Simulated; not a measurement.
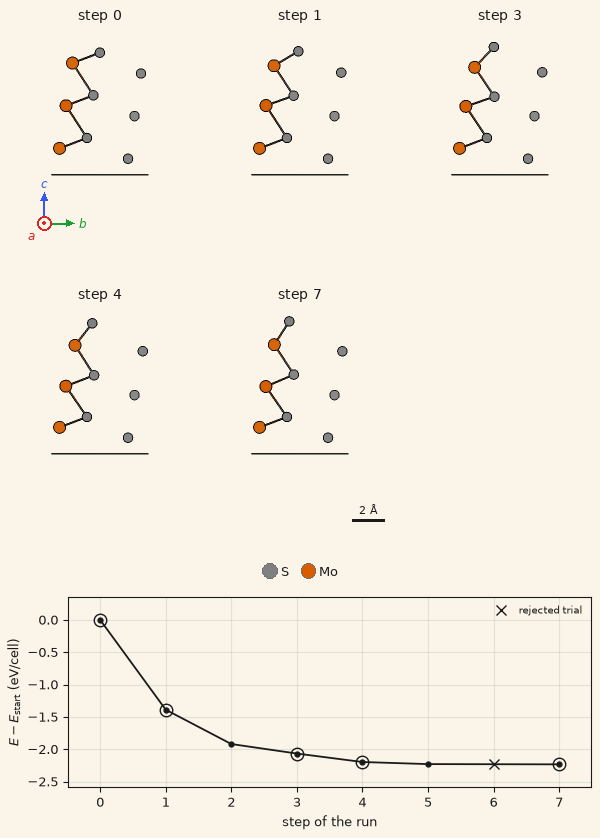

Frames of a constrained relaxation of a slab of composition MoS2 (cut from the R-3m phase), marked on the history of the run. Style: ball-and-stick. Shown: the cell of the calculation, outlined in the plane, without the vacuum (origin shifted), along the a axis.

Case: clean slab, lower half held. The slab is the (1 0 1) face of MoS2. 8 atoms are held fixed.

These are results of DFT PBE+D3(BJ), scalar-relativistic, plane waves, PAW, not measurements. Settings: plane-wave cutoff 420 eV; k-point mesh 5 × 5 × 1; occupations gaussian; smearing width 0.1 eV; no spin polarisation; dipole correction; atoms relaxed in a fixed cell; force threshold 0.03 eV/Å; at most 70 steps.

Q: What happens along the run?

A: After 6 accepted moves (7 points after the start) the energy has fallen by 2.234 eV per cell of the calculation. The largest force component left free by the constraints goes from 2.6 to 0.015 eV/Å. The line search rejected the trial step at point 6 of the run, counted from 0. The largest moves, 0.93 Å, are those of S atoms. Largest moves by element: S 0.93 Å, Mo 0.20 Å. The cell stays as it was. Near-neighbour distances that change, for instance: Mo–S 2.417 → 2.248 Å, Mo–S 2.417 → 2.529 Å, Mo–Mo 3.133 → 3.033 Å, Mo–S 2.417 → 2.327 Å. Among the angles between lasting bonds that change: S–Mo–S 180.0° → 147.6°, S–Mo–S 80.8° → 107.8°, S–Mo–S 99.2° → 87.9°. The run took 2.4 min on 4 threads of Intel(R) Xeon(R) 6975P-C (Granite Rapids) (shared host), peak memory 2.4 GiB. From step 0 to 1: Mo atoms move most (0.19 Å), energy −1.389 eV per cell of the calculation. From step 1 to 3: S atoms move most (0.39 Å), energy −0.678 eV per cell of the calculation. From step 3 to 4: S atoms move most (0.19 Å), energy −0.131 eV per cell of the calculation. From step 4 to 7: S atoms move most (0.23 Å), energy −36.3 meV per cell of the calculation.

| step | E − E(0), meV/atom | largest force component, eV/Å | note |
| --- | --- | --- | --- |
| 0 | 0.00 | 2.6442 |  |
| 1 | -77.15 | 1.0544 |  |
| 2 | -106.64 | 0.7556 |  |
| 3 | -114.82 | 0.6222 |  |
| 4 | -122.08 | 0.2531 |  |
| 5 | -123.88 | 0.1418 |  |
| 6 | -123.76 | 0.2014 | rejected |
| 7 | -124.09 | 0.0152 |  |
